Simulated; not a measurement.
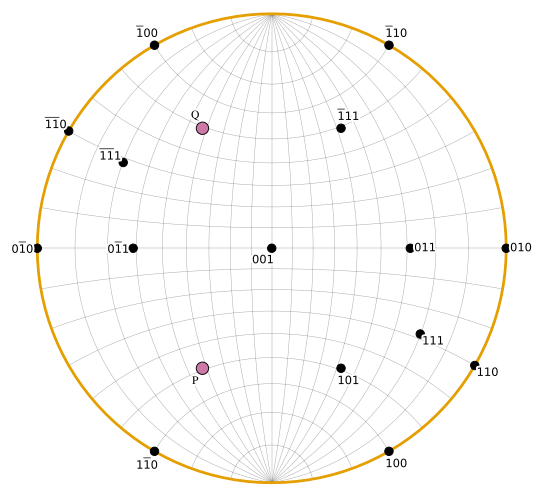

For Mg₃As₂, coordinates from a relaxation with DFT, PBE, plane waves, PAW: stereographic projection of plane normals (upper hemisphere) centred on (0 0 1). Geometry calculated from the standardised cell; symmetry tolerance 0.002 Å.

a = 4.297 Å, b = 4.297 Å, c = 6.760 Å, α = 90.00°, β = 90.00°, γ = 120.00°.

### Index the poles marked P, Q.

P is (1 −1 1), in four indices (1 −1 0 1), 61.2° from the centre; Q is (−1 0 1), in four indices (−1 0 1 1), 61.2° from the centre.

### Which zone does the coloured great circle trace?

The zone [0 0 1]: its poles satisfy l = 0.

### What is the angle between the normals of (1 1 1) and (1 1 0), and what are their d_hkl = 1/|g|?

17.6°; d = 2.048 Å and 2.149 Å.

Cost: the PBE relaxation behind this (5 atoms in its input) took 22 s on one thread of AMD EPYC 7R13 (Zen 3). The host was shared with other jobs. The program was a development build.
